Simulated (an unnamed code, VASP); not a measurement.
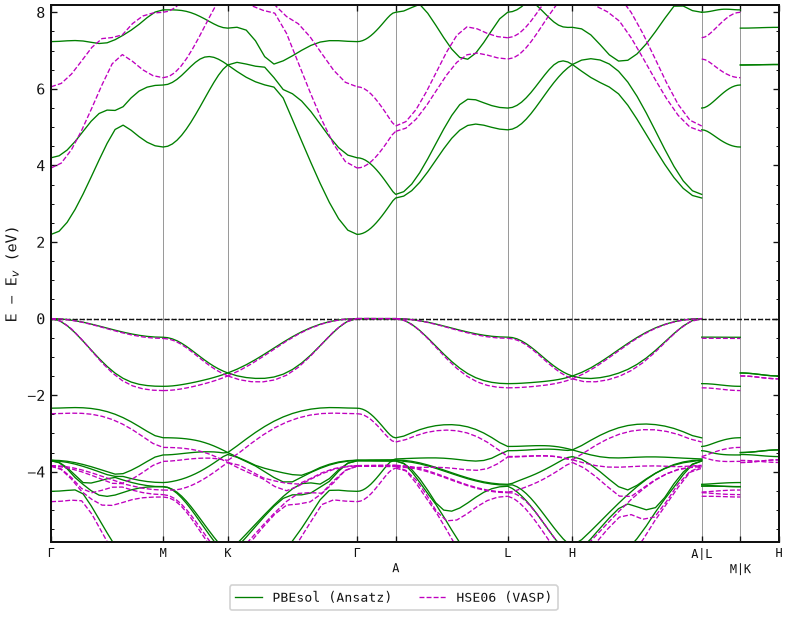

Band structures of Al$_{2}$O$_{3}$, space group P-3m1 (No. 164), 5 atoms in the cell (a = 3.017 Å, c = 7.575 Å (hexagonal axes)), by two methods on the same cell. Each is counted from its own valence-band top.

Question: What changes from one method to the other?

Answer: PBEsol (unnamed code) gives a gap of 2.20 eV along the path and HSE06 (VASP) gives a gap of 3.93 eV along the path.

Settings. PBEsol (unnamed code): unnamed-code PAW, no spin polarisation, no spin-orbit coupling, 10×10×4 k mesh, 420 eV cutoff, Fermi-Dirac smearing of 0.05 eV (unnamed code). HSE06 (VASP): VASP PAW PBE potentials, release 64 (Al, O), no spin polarisation, no spin-orbit coupling, 6×6×2 k mesh, 520 eV cutoff, Gaussian smearing of 0.02 eV (VASP 6.6.1).

The two runs differ in program as well. The cell is at −4 GPa in PBEsol (unnamed code) and −6 GPa in HSE06 (VASP). The PAW data sets were made with another functional. The usual form of Al2O3 is corundum. LDA, GGA and most meta-GGA functionals understate gaps. HSE06 (VASP): the k mesh is thin for exact exchange.

Cost of the runs:

|  | unnamed code | VASP |
| --- | --- | --- |
| wall time | 5.2 s | not given |
| run on | 1 thread | 4 cores (one MPI rank each) |
| processor | Intel Xeon at 2.3 GHz | AMD EPYC 9R45 (Zen 5) |
| launch command | `dft run input.yaml --threads 1 --pin off --max-ram 3584MiB --backend cpu --events-out ev --progress --plain --runs-dir out` | `mpirun -np 4 vasp_std > vasp.out` |

Each time is that of a single run on a shared host, so it is rough. A run may also have computed things that aren't shown. The unnamed code was a development build.
